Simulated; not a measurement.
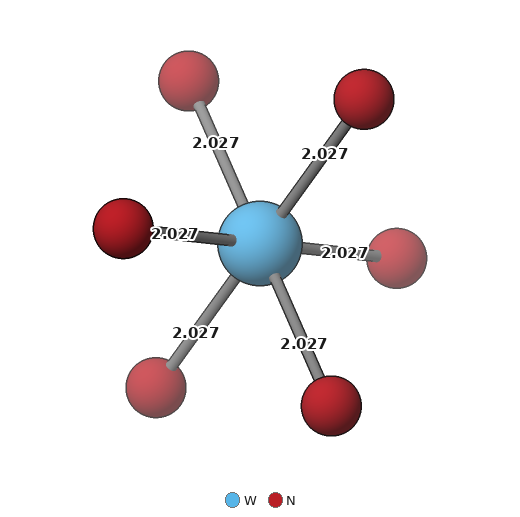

The surroundings of site W1 (at 0.000, 0.000, 0.000) in WN₂ (R-3m, No. 166), with bond lengths in Å.

Source of the atomic positions: coordinates from a relaxation at a target pressure of -2 GPa with DFT PBE+D3(BJ), scalar-relativistic, plane waves, PAW.

```xyz
9
Lattice="3.0140 0.0000 0.0000 -1.5070 2.6102 0.0000 0.0000 0.0000 15.1528" Properties=species:S:1:pos:R:3 pbc="T T T"
W     0.0000    0.0000    0.0000
N     0.0000    1.7402   14.1126
N     0.0000    0.0000   11.1421
W     1.5070    0.8701    5.0509
N     0.0000    0.0000    4.0107
N     1.5070    0.8701    1.0402
W     0.0000    1.7402   10.1019
N     1.5070    0.8701    9.0616
N     0.0000    1.7402    6.0912
```

Bond valence s = exp((R0 − d)/b), R0 fitted to published crystal structures with b = 0.37 Å; R0 in Å: W6+–N 2.029.

Calculate the bond-valence sum of W1 from the bonds drawn.

6 × 1.005 = 6.03 v.u., against a formal valence of 6: a close match.

And over the whole structure?

```json
{"site": "W1", "x, y, z": "0.000, 0.000, 0.000", "formal valence": "+6", "bond-valence sum": "6.12", "difference": "0.12"}
{"site": "N1", "x, y, z": "0.333, 0.667, 0.931", "formal valence": "−3", "bond-valence sum": "3.06", "difference": "0.06"}
```

These sums include all anions within 5 Å. The global instability index (root mean square of the differences over all atoms) is 0.09 v.u.: little strain. Cells relaxed with PBE tend to have slightly long bonds, which would lower such sums; a cell held at other lengths needn't follow.

The run behind this (3 atoms in its input) took 2.8 min of wall time on one thread (processor not recorded). The program was a development build.
